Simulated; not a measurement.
## Geometry relaxation of W2C (part 2 of 3)

Continued. System: W2C (slab, 27 atoms in the cell). Method: DFT PBEsol, scalar-relativistic, plane waves, PAW, no spin polarisation; cutoff 420 eV, 8×7×1 k-mesh, Gaussian smearing of 0.1 eV. The structure derives from a Materials Project entry.

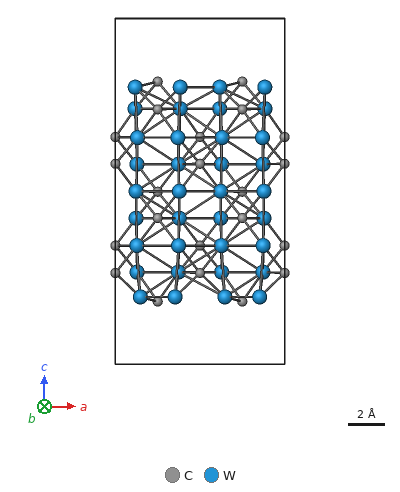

Figure 1. The geometry at step 5 of the log (ball-and-stick view of the 2 × 1 repeat of the cell, with the vacuum cut short, along the b axis).

### Log, continued
```
relax step   2: F+E_penalty+E_count = -186829.43299921 eV  Δ(F+E_penalty+E_count) = -1.595e0 eV  max|allowed force component| = 9.872e-1 eV/Å  Δτ_max = 0.1990 Å  (6 SCF iters, dr2 threshold 1.00e-4 eV, accepted)
efield: sawtooth ramp at fractional position 0.9500 (handed on by an earlier solve), width 0.1000; the density the first Hamiltonian is built on has a dipole p = 0.027 e·Å; the dipole correction subtracts the counter field D = 7.51e-3 V/Å, which shifts the + side's vacuum level by -0.20 eV against the − side's; the planar-averaged density in the ramp window peaks in size at 6.6e-6 e/Å³
preconditioner: auto → LDOS  [metal: Δε(μ)=0.008 eV  Ē_g=6.647 eV  σ=0.100 eV  W_gap=0.04  n_scr=140 (ndim 8)  ℏωp=17.3 eV  f_vac=0.448  D(μ)=15.00/eV (n_scr^D=96)  β→1.0]
SCF 3 converged in 6 iterations: F = -186829.636305 eV  dr2 = 2.64e-5
relax step   3: F+E_penalty+E_count = -186829.63630487 eV  Δ(F+E_penalty+E_count) = -2.033e-1 eV  max|allowed force component| = 1.019e0 eV/Å  Δτ_max = 0.1544 Å  (6 SCF iters, dr2 threshold 6.09e-5 eV, accepted)
efield: sawtooth ramp at fractional position 0.9500 (handed on by an earlier solve), width 0.1000; the density the first Hamiltonian is built on has a dipole p = 0.037 e·Å; the dipole correction subtracts the counter field D = 1.02e-2 V/Å, which shifts the + side's vacuum level by -0.28 eV against the − side's; the planar-averaged density in the ramp window peaks in size at 7.1e-6 e/Å³
preconditioner: auto → LDOS  [metal: Δε(μ)=0.003 eV  Ē_g=6.611 eV  σ=0.100 eV  W_gap=0.02  n_scr=140 (ndim 8)  ℏωp=17.3 eV  f_vac=0.440  D(μ)=17.69/eV (n_scr^D=122)  β→1.0]
SCF 4 converged in 6 iterations: F = -186829.439816 eV  dr2 = 1.09e-5
relax step   4: F+E_penalty+E_count = -186829.43981563 eV  Δ(F+E_penalty+E_count) = +1.965e-1 eV  max|allowed force component| = 1.454e0 eV/Å  Δτ_max = 0.1213 Å  (6 SCF iters, dr2 threshold 1.00e-4 eV, rejected (line search))
efield: sawtooth ramp at fractional position 0.9500 (handed on by an earlier solve), width 0.1000; the density the first Hamiltonian is built on has a dipole p = 0.036 e·Å; the dipole correction subtracts the counter field D = 9.95e-3 V/Å, which shifts the + side's vacuum level by -0.27 eV against the − side's; the planar-averaged density in the ramp window peaks in size at 6.6e-6 e/Å³
preconditioner: auto → LDOS  [metal: Δε(μ)=0.010 eV  Ē_g=6.616 eV  σ=0.100 eV  W_gap=0.06  n_scr=140 (ndim 8)  ℏωp=17.3 eV  f_vac=0.444  D(μ)=16.17/eV (n_scr^D=114)  β→1.0]
SCF 5 converged in 9 iterations: F = -186829.784013 eV  dr2 = 1.37e-8
relax step   5: F+E_penalty+E_count = -186829.78401345 eV  Δ(F+E_penalty+E_count) = -1.477e-1 eV  max|allowed force component| = 1.992e-1 eV/Å  Δτ_max = 0.0591 Å  (9 SCF iters, accepted)
efield: sawtooth ramp at fractional position 0.9500 (handed on by an earlier solve), width 0.1000; the density the first Hamiltonian is built on has a dipole p = 0.036 e·Å; the dipole correction subtracts the counter field D = 9.81e-3 V/Å, which shifts the + side's vacuum level by -0.27 eV against the − side's; the planar-averaged density in the ramp window peaks in size at 6.3e-6 e/Å³
preconditioner: auto → LDOS  [metal: Δε(μ)=0.002 eV  Ē_g=6.592 eV  σ=0.100 eV  W_gap=0.01  n_scr=140 (ndim 8)  ℏωp=17.3 eV  f_vac=0.442  D(μ)=16.07/eV (n_scr^D=110)  β→1.0]
SCF 6 converged in 6 iterations: F = -186829.792032 eV  dr2 = 1.94e-6
relax step   6: F+E_penalty+E_count = -186829.79203192 eV  Δ(F+E_penalty+E_count) = -8.018e-3 eV  max|allowed force component| = 8.000e-2 eV/Å  Δτ_max = 0.0335 Å  (6 SCF iters, dr2 threshold 2.48e-6 eV, accepted)
efield: sawtooth ramp at fractional position 0.9500 (handed on by an earlier solve), width 0.1000; the density the first Hamiltonian is built on has a dipole p = 0.036 e·Å; the dipole correction subtracts the counter field D = 9.92e-3 V/Å, which shifts the + side's vacuum level by -0.27 eV against the − side's; the planar-averaged density in the ramp window peaks in size at 6.5e-6 e/Å³
preconditioner: auto → LDOS  [metal: Δε(μ)=0.001 eV  Ē_g=6.603 eV  σ=0.100 eV  W_gap=0.00  n_scr=140 (ndim 8)  ℏωp=17.3 eV  f_vac=0.443  D(μ)=15.97/eV (n_scr^D=110)  β→1.0]
SCF 7 converged in 7 iterations: F = -186829.793742 eV  dr2 = 3.29e-8
relax step   7: F+E_penalty+E_count = -186829.79374204 eV  Δ(F+E_penalty+E_count) = -1.710e-3 eV  max|allowed force component| = 2.963e-2 eV/Å  Δτ_max = 0.0136 Å  (7 SCF iters, accepted)
SCF iter   1: F=—  HF=-186829.793383 eV  |F-HF|=—  |Δ(HF+E_count)|=         —  Δρ=2.77e-4  dr2=6.60e-4  ethr=1.17e-5  p=0.036 e·Å  D=9.91e-3 V/Å  ΔV_dip=-0.27 eV  dr2_dipole=4.76e-5  V_vac-E_F(+/−)=4.42/4.69 eV  ⟨swp⟩=2.0  Hψ=7415  notcnv=0
efield: sawtooth ramp at fractional position 0.9500 (handed on by an earlier solve), width 0.1000; the density the first Hamiltonian is built on has a dipole p = 0.036 e·Å; the dipole correction subtracts the counter field D = 9.91e-3 V/Å, which shifts the + side's vacuum level by -0.27 eV against the − side's; the planar-averaged density in the ramp window peaks in size at 6.5e-6 e/Å³
preconditioner: auto → LDOS  [metal: Δε(μ)=0.002 eV  Ē_g=6.602 eV  σ=0.100 eV  W_gap=0.01  n_scr=140 (ndim 8)  ℏωp=17.3 eV  f_vac=0.443  D(μ)=16.03/eV (n_scr^D=110)  β→1.0]
SCF iter   2: F=—  HF=-186829.793263 eV  |F-HF|=—  |Δ(HF+E_count)|=   1.20e-4  Δρ=1.39e-4  dr2=2.55e-4  ethr=2.29e-7  p=0.036 e·Å  D=9.94e-3 V/Å  ΔV_dip=-0.27 eV  dr2_dipole=3.79e-6  V_vac-E_F(+/−)=4.42/4.69 eV  ⟨swp⟩=3.9  Hψ=11654  notcnv=0
SCF iter   3: F=—  HF=-186829.793209 eV  |F-HF|=—  |Δ(HF+E_count)|=   5.45e-5  Δρ=3.24e-5  dr2=1.70e-5  ethr=8.86e-8  p=0.036 e·Å  D=9.92e-3 V/Å  ΔV_dip=-0.27 eV  dr2_dipole=2.48e-7  V_vac-E_F(+/−)=4.42/4.69 eV  ⟨swp⟩=2.1  Hψ=8141  notcnv=0
SCF iter   4: F=—  HF=-186829.794176 eV  |F-HF|=—  |Δ(HF+E_count)|=   9.68e-4  Δρ=7.48e-6  dr2=6.27e-7  ethr=5.89e-9  p=0.036 e·Å  D=9.92e-3 V/Å  ΔV_dip=-0.27 eV  dr2_dipole=1.89e-7  V_vac-E_F(+/−)=4.42/4.69 eV  ⟨swp⟩=3.0  Hψ=9322  notcnv=0
SCF iter   5: F=-186829.794177 eV  HF=-186829.794176 eV  |F-HF|=1.53e-8  |Δ(HF+E_count)|=   2.35e-7  Δρ=2.35e-6  dr2=7.83e-8  ethr=3.47e-11  p=0.036 e·Å  D=9.92e-3 V/Å  ΔV_dip=-0.27 eV  dr2_dipole=1.09e-8  V_vac-E_F(+/−)=4.42/4.69 eV  ⟨swp⟩=19.0  Hψ=47371  notcnv=0
SCF 8 converged in 5 iterations: F = -186829.794177 eV  dr2 = 7.83e-8
relax step   8: F+E_penalty+E_count = -186829.79417651 eV  Δ(F+E_penalty+E_count) = -4.345e-4 eV  max|allowed force component| = 7.896e-3 eV/Å  Δτ_max = 0.0038 Å  (5 SCF iters, accepted)
WARN: The output density's exchange-correlation potential varies sharply where the density is thin. Do not read a vacuum level from v_tot or v_xc, or from such a field of the output density. On a cell that repeats whose density bears no net charge and no dipole along the vacuum's axis use v_es (v_loc + v_h of the components); under efield.dipole_correction with no amplitude use v_es + v_field, which holds any external_charges[].barrier, or the levels of the report's work_function block, which leave it out; under a non-zero efield.amplitude the vacuum is tilted and has no level; on a cell that repeats and bears such a dipole with no correction it is tilted too, and efield.dipole_correction with no amplitude gives each side of its ramp a level where efield: is served; in a cell that repeats whose density bears a net charge (total_charge, or a fill off its count) it is curved and has none; of a slab under crystal.periodic whose density bears no net charge use v_es, which has a level on each side, short of where the two are joined; of another it falls or rises all the way out and has none; of a slab beside external_charges read slab_vacuum_level instead, which it has where they leave it neutral. The grid or the basis barely resolves most such structure, and the values can differ between equally converged runs; as a rule a tighter scf.convergence.dr2_threshold does not remove it. Where the density itself ripples (under the LDA too) a higher basis.ecutwfc lessens it. The files hold the spikes' plane waves up to the density's cutoff. Files: v_tot_of_output_density and the like, and their columns of v_z.tsv (output.write_potential); v_xc_of_output_density and the like, and their columns of v_comp_z.tsv (output.write_potential_components). Measured: with its Gaussian average of σ = 0.25 Å subtracted twice, the exchange-correlation potential is over 0.1 eV at 760 of the grid points where the equally averaged density (valence and model cores) is under 1e-3 e/Å³, and 0.545 eV at the most among them, at an averaged density of 4.9e-8 e/Å³. The input density's (outcome.potential() and, of a run that writes arrays, v_tot and v_xc) is over 0.1 eV, so measured, at 147 points of its own thin density, 0.145 eV at the most. See output.write_potential in the manual, Limitations
SCF converged after 5 iterations
Free energy (F): -186829.794177 eV
Harris-Foulkes:  -186829.794176 eV  (|F-HF|=1.53e-8)
Internal energy: -186829.714055 eV  (E = F + TS)
E sigma→0 (E₀):  -186829.754116 eV
Entropy (-TS):   -0.080122 eV (-2.967 meV/atom)
Fermi energy:    8.622159 eV
Dipole field:    D = 0.009844 V/Å  (p = 0.036004 e·Å, saw-weighted, corrected)
Work function:   Φ+ = 4.4245 eV   Φ− = 4.6913 eV
Levels:          The Fermi level and band energies are counted from a zero that moves with the ramp; work functions are not
--- Per-component energies (eV) ---
  E_band       = -5075.776097
  E_kinetic    = 8934.050718
  E_local      = -365381.600409  (includes V_loc(G=0)·N_el)
  E_nonlocal   = 298.985296
  E_hartree    = 179129.164614
  E_xc         = -5207.917301
  E_vxc        = -4835.063412  (∫ρ·V_xc dr)
  E_paw        = -152707.317389  (= ΣΔE_a)
  E_vpaw       = -2350.482175  (= ΣTr[D̂ρ^β])
  E_aug_tail   = -0.001098  (compensation charges beyond the density's cutoff)
  E_efield     = 0.000177  (sawtooth field / dipole correction)
  E_vefield    = -0.039616  (∫n·V_field dr)
  E_ewald      = 148100.739173
  E_core_change = 4.182164  (= ΣΔE_core)
  E_smearing   = -0.080122  (= −TS)
  E_closure    = -0.000000  (closes the sum)
  Σ components = -186829.794177   (vs F -186829.794177, Δ=0.00e0)
--- Forces (eV/Å), atoms counted from 1 ---
  atom   1  C      0.00000000     0.00000000    -0.00018025
  atom   2  W     -0.00074074     0.00198284     0.00148447
  atom   3  W      0.00074074    -0.00198284     0.00148447
  atom   4  W     -0.00015771     0.00211840     0.00098951
  atom   5  W      0.00015771    -0.00211840     0.00098951
  atom   6  C      0.00000000     0.00000000    -0.00410824
  atom   7  C      0.00000000     0.00000000    -0.00121723
  atom   8  W     -0.00131919     0.00350283    -0.00035133
  atom   9  W      0.00131919    -0.00350283    -0.00035133
  atom  10  W     -0.00270682     0.00083983     0.00087093
  atom  11  W      0.00270682    -0.00083983     0.00087093
  atom  12  C      0.00000000     0.00000000    -0.00057931
  atom  13  C      0.00000000     0.00000000    -0.00063008
  atom  14  W      0.00348561    -0.00340891    -0.00228389
  atom  15  W     -0.00348561     0.00340891    -0.00228389
  atom  16  W     -0.00700603     0.00789606    -0.00133170
  atom  17  W      0.00700603    -0.00789606    -0.00133170
  atom  18  C      0.00000000     0.00000000     0.00253996
  atom  19  C      0.00000000     0.00000000    -0.00508100
  atom  20  W      0.00294372     0.00651207     0.00029703
  atom  21  W     -0.00294372    -0.00651207     0.00029703
  atom  22  W     -0.00370838     0.00290164     0.00223472
  atom  23  W      0.00370838    -0.00290164     0.00223472
  atom  24  C      0.00000000     0.00000000     0.00291821
  atom  25  C      0.00000000     0.00000000     0.00233051
  atom  26  W      0.00099393     0.00076299     0.00008078
  atom  27  W     -0.00099393    -0.00076299     0.00008078
  max |Σ_I F_I| component: 2.64e-5 eV/Å
--- Band table (eV; the first three rows and the last of 29) ---
  k-point 0: bands = ["-65.8244", "-65.8117", "-65.7763", "-65.7716", "-65.7621", "-65.7430", "-65.7331", "-65.7267", "-65.7215", "-65.7163", "-65.6693", "-65.6504", "-65.5639", "-65.5242", "-65.3642", "-65.3257", "-65.3255", "-65.3064", "-30.7045", "-30.6151", "-30.5419", "-30.4421", "-30.3775", "-30.3645", "-30.3484", "-30.3107", "-30.3063", "-30.2772", "-30.2737", "-30.2342", "-30.2285", "-30.2149", "-30.1978", "-30.1816", "-30.1732", "-30.1446", "-30.0930", "-30.0856", "-30.0718", "-30.0636",
      "-30.0500", "-30.0232", "-30.0150", "-30.0070", "-29.9966", "-29.9527", "-29.9232", "-29.9154", "-29.8974", "-29.8903", "-29.8472", "-29.8403", "-29.8241", "-29.8173", "-29.8144", "-29.7767", "-29.7738", "-29.7081", "-29.7070", "-29.6925", "-29.6852", "-29.6476", "-29.6274", "-29.6039", "-29.5858", "-29.5412", "-29.4572", "-29.4438", "-29.3822", "-29.3047", "-29.1977", "-29.1260", "-5.9852", "-5.3572", "-4.6069", "-4.0114", "-3.7812", "-3.5112", "-3.3150", "-2.4484",
      "-1.9918", "0.2825", "0.3791", "1.0477", "1.0551", "1.1906", "1.3103", "1.8191", "1.9251", "1.9433", "2.0962", "2.3835", "2.4147", "2.4934", "2.6573", "2.8254", "2.9691", "3.0619", "3.2500", "3.2530", "3.5385", "3.5662", "3.6387", "3.7470", "3.8398", "4.0933", "4.2962", "4.3659", "4.3888", "4.4675", "4.6273", "4.6989", "4.8490", "4.8712", "5.0532", "5.0725", "5.1943", "5.2765", "5.3625", "5.4746",
      "5.5166", "5.6212", "5.7719", "5.8593", "5.8609", "6.0403", "6.2585", "6.4255", "6.5624", "6.8040", "6.8984", "6.9739", "7.1027", "7.1878", "7.3998", "7.4776", "7.5290", "7.7425", "7.8887", "7.9410", "7.9731", "8.1208", "8.1216", "8.2160", "8.4553", "8.6646", "8.9338", "8.9360", "9.0625", "9.1154", "9.3768", "9.4585", "9.6392", "9.7192", "9.7901", "9.9309", "9.9985", "10.1942", "10.3432", "10.3542",
      "10.5084", "10.5163", "10.5605", "10.8302", "10.9093", "11.0415", "11.1899", "11.2790", "11.4007", "11.4954", "11.5724", "11.7090", "11.9269"]
  k-point 1: bands = ["-65.8224", "-65.8104", "-65.7774", "-65.7734", "-65.7608", "-65.7426", "-65.7362", "-65.7260", "-65.7201", "-65.7168", "-65.6697", "-65.6502", "-65.5632", "-65.5246", "-65.3646", "-65.3298", "-65.3220", "-65.3062", "-30.6942", "-30.6021", "-30.5212", "-30.4291", "-30.4240", "-30.3602", "-30.3294", "-30.3196", "-30.2973", "-30.2833", "-30.2774", "-30.2502", "-30.2476", "-30.2181", "-30.1945", "-30.1838", "-30.1603", "-30.1421", "-30.1129", "-30.0881", "-30.0723", "-30.0516",
      "-30.0419", "-30.0291", "-30.0075", "-29.9957", "-29.9774", "-29.9441", "-29.9289", "-29.9180", "-29.9042", "-29.8789", "-29.8629", "-29.8510", "-29.8450", "-29.8103", "-29.8017", "-29.7783", "-29.7432", "-29.7219", "-29.7144", "-29.6919", "-29.6723", "-29.6457", "-29.6323", "-29.6098", "-29.5894", "-29.5343", "-29.4711", "-29.4617", "-29.3822", "-29.2970", "-29.2018", "-29.1263", "-5.8760", "-5.2613", "-4.5334", "-3.9716", "-3.8802", "-3.5785", "-3.3503", "-2.4290",
      "-2.0429", "0.3330", "0.5136", "0.8872", "1.0169", "1.1085", "1.2536", "1.4921", "1.6877", "1.9257", "2.1384", "2.2610", "2.4137", "2.6980", "2.7840", "2.9532", "3.0705", "3.1354", "3.2549", "3.3342", "3.4990", "3.5501", "3.6448", "3.7481", "3.8182", "4.1263", "4.1476", "4.2651", "4.3402", "4.4442", "4.5302", "4.6853", "4.7692", "4.8988", "4.9661", "5.0310", "5.1183", "5.2076", "5.3815", "5.4143",
      "5.4861", "5.6516", "5.7797", "5.8809", "5.9319", "6.1624", "6.2541", "6.2895", "6.4850", "6.6324", "6.7326", "6.9794", "7.0069", "7.1926", "7.3645", "7.4756", "7.6643", "7.7728", "7.8896", "8.0522", "8.1216", "8.2552", "8.3246", "8.4052", "8.5806", "8.6911", "8.9259", "9.0734", "9.1512", "9.1842", "9.4930", "9.5447", "9.6617", "9.7750", "9.8416", "9.9288", "10.0051", "10.0941", "10.3539", "10.4046",
      "10.5002", "10.5833", "10.6580", "10.7393", "10.9673", "11.0525", "11.0842", "11.3318", "11.5402", "11.5513", "11.5861", "11.7495", "11.8237"]
```

Run time: the PBEsol relaxation behind this (27 atoms in its input) took 22 min on 4 threads of Intel Xeon at 2.7 GHz, with a peak memory of 3.8 GiB. Command: `dft run input.yaml --threads 4 --pin off --max-ram 10240MiB --backend cpu --events-out ev --progress --plain --runs-dir out`. The host was shared with other jobs. The program was a development build.
